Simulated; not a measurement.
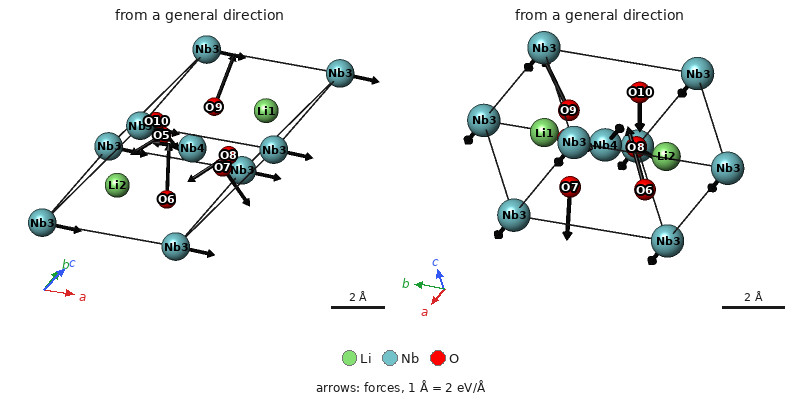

The crystal in a spheres-only representation, seen from two general directions. One cell (the run's own, in a reduced setting) is framed, with atoms on its boundary repeated. The arrows are the computed forces on the atoms.

System: LiNbO3. All computed values are from the program, DFT PBE, scalar-relativistic, plane waves, PAW. Settings: plane waves up to 420 eV, k-points about 0.24 Å⁻¹ apart, Gaussian smearing of 0.05 eV, no spin polarisation.

Could this be the end point of a relaxation?

No. The atoms still feel forces of up to about 3.7 eV/Å, far above a usual threshold of 0.01 to 0.03 eV/Å.

Name the atom under the greatest force.

O6 and O9, about 3.7 eV/Å.

The structure was taken from a measured structure from the Crystallography Open Database. The cell was then strained or its atoms displaced on purpose. It was run through an electronic-structure code as a DFT input.

Cost: the PBE single point behind this (10 atoms in its input) needed 14 s of wall time on 2 threads of AMD EPYC 7R43 (Zen 3), with a peak memory of 0.57 GiB. The host was shared with other jobs. The program was a development build.
